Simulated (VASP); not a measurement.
# ZnCl2: what the fields show

```
Zn Cl
1.0
     3.77400    0.00000    0.00000
    -1.88700    3.26838    0.00000
     0.00000    0.00000   17.76500
Zn Cl
3 6
Direct
  0.00000 0.00000 0.00000
  0.66667 0.33333 0.33333
  0.33333 0.66667 0.66667
  0.66667 0.33333 0.08333
  0.33333 0.66667 0.41667
  0.00000 0.00000 0.75000
  0.00000 0.00000 0.25000
  0.66667 0.33333 0.58333
  0.33333 0.66667 0.91667
```

Space group R-3m; not relaxed (largest force 1.3 eV/Å); computed pressure about −8 GPa in this cell.

The calculation used VASP Kohn-Sham DFT of a periodic cell, PBEsol, VASP PAW PBE potentials, recommended (VASP 6.6.1).

Core electrons are frozen (PAW), and the valence fields are smoothed inside the atomic spheres.

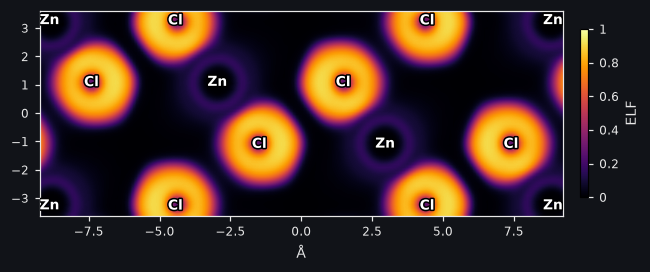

Figure 1. ELF on the (110) plane of the conventional cell.

Read the bonding off the picture.

Atoms in the plane: Zn and Cl.
Zn–Cl (2.63 Å): the ELF peaks at about 0.90 in the valence shell of Cl, 0.8 Å from its nucleus, and drops to about 0.15 between the two atoms (no localised pair shows between them).
The ELF also peaks beside Cl, away from the bonds: lone-pair regions.

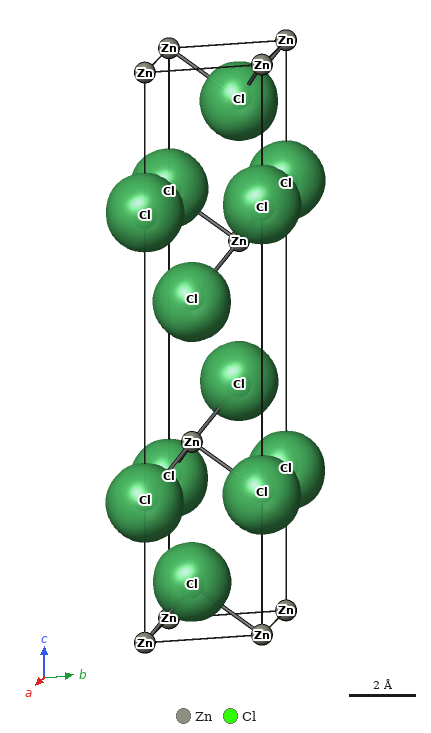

Figure 2. Isosurface of the ELF at 0.7 (green), seen slightly off an axis. Core shells and regions of very low density are left out. Sticks mark near contacts.

What do the ELF domains correspond to?

The surface consists of six regions wrapped around Cl (the valence shell of each), counted in one cell of 9 atoms. Any copies at cell faces, edges or corners count once.

Does the calculation give a band gap?

It is gapped, with a Kohn–Sham gap of 3.0 eV on the k-point mesh, an upper bound to the gap of this method.

The PBEsol single point behind this (3 atoms in its input) took 5.6 min of wall time on one MPI rank of Intel Xeon Platinum 8375C (Ice Lake). The host was shared with other jobs.
